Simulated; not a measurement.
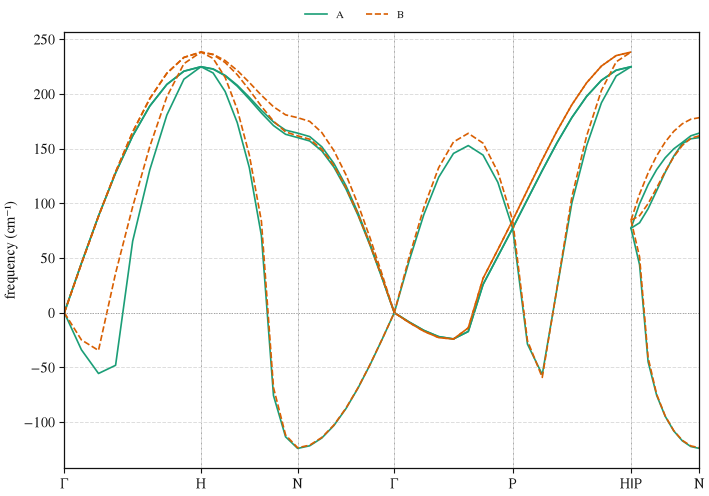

The figure compares two calculations of the phonon dispersion along Γ–H–N–Γ–P–H|P–N. The first is for Ti, space group Im-3m (No. 229).

Cell as given: a = 2.730 Å, b = 2.730 Å, c = 2.730 Å, α = 109.47°, β = 109.47°, γ = 109.47°; 1 atom.

Calculation: harmonic phonon frequencies at points of high symmetry, interpolated from the force constants of a q mesh with the long-range term in polar insulators, imaginary frequencies are negative; plane waves with PAW datasets, Γ-centred k mesh. Level: LDA, no spin polarisation.

| setting | value |
| --- | --- |
| wave cutoff | 420 eV |
| k mesh | 20×20×20 |
| occupations | Fermi–Dirac |
| smearing width | 0.15 eV |
| volume relative to the relaxed cell | 0.98 |
| phonon method | linear response |
| q mesh | 2×2×2 |

In the second, the cell is expanded by 4.1 % in volume, to 16.31 Å³/atom.

Question: Which of A and B is the second calculation, and what did the change do?

Answer: A. The highest frequency on the path falls from 238.3 to 224.9 cm⁻¹ (−5.6 %), the lowest frequency at P falls from 84.5 to 77.2 cm⁻¹ (−8.6 %) and the lowest frequency on the path goes from 123.5i to 124.1i cm⁻¹. The shift of the highest frequency on the path amounts to a Grüneisen parameter of 1.45. Both cells are dynamically unstable.

For both, limits of the calculation: metal sensitive to the k mesh; vibrations at or below zero.

Of two timed runs behind this (LDA phonon), the shorter took 27 s of wall time and the longer 28 s, on one thread of AMD EPYC 9R45 (Zen 5). Launch command: `dft run input.yaml --threads 1 --pin off --max-ram 3072MiB --backend cpu --events-out ev --progress --plain --runs-dir out`. The hosts were shared, and the program was a development build.
